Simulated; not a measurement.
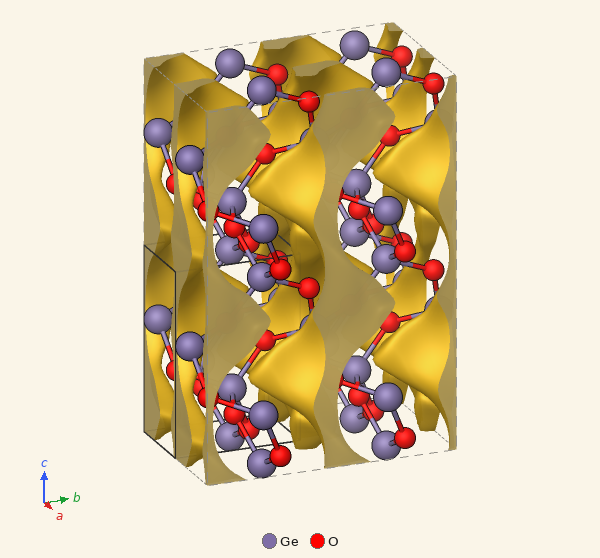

Crystal voids of GeO2 in space group P3_221: the yellow surface encloses the regions where the procrystal electron density, the sum of the densities of spherically averaged neutral Hartree-Fock atoms, is below 0.007 e/bohr³ (2×2×2 cells, view slightly off an axis). No self-consistent density enters. Pale faces close the region where the drawn box cuts it. The usual level for crystal voids is 0.002 e/bohr³; this crystal has almost no region below it, so a higher level is used, which marks the interstitial space of lowest density.

The cell is taken from coordinates from a relaxation with the program, DFT PBE+D3(BJ), scalar-relativistic, plane waves, PAW.

```xyz
9
Lattice="4.9955 0.0000 0.0000 -2.4978 4.3263 0.0000 0.0000 0.0000 5.7220" Properties=species:S:1:pos:R:3 pbc="T T T"
Ge    2.2467    0.0000    3.8146
Ge   -1.1233    1.9457    1.9073
Ge    1.3744    2.3806    0.0000
O     1.1932    1.3246    4.3122
O     0.5505    1.6956    1.4098
O     3.2519    0.3710    2.4049
O     0.7541    3.9552    5.2244
O     3.0483    2.6307    0.4975
O    -1.3046    3.0017    3.3171
```

**What share of the cell is void by this measure?**

The voids take about 12 % of the cell (15 Å³ of 123.7 Å³) and are bounded by about 50 Å² of surface per cell.

**What shape does the empty space take in three dimensions?**

Where they connect, they form one-dimensional channels along [001].

**How low does the density fall, and where?**

To about 0.0039 e/bohr³ near 0.00, 0.33, 0.83 (fractional), 2.1 Å from the nearest nucleus.

**At what density do the voids first join through the crystal?**

At about 0.0046 e/bohr³, as one-dimensional channels along [001].

Cost: the PBE+D3(BJ) cell relaxation behind this (9 atoms in its input) took 23 s of wall time on 2 threads of Intel Xeon 6975P-C (Granite Rapids), with a peak memory of 0.47 GiB. The command was `dft run input.yaml --threads 2 --pin off --max-ram 6144MiB --backend cpu --events-out ev --progress --plain --runs-dir out`. The host was shared, so the time is rough. The program was a development build.
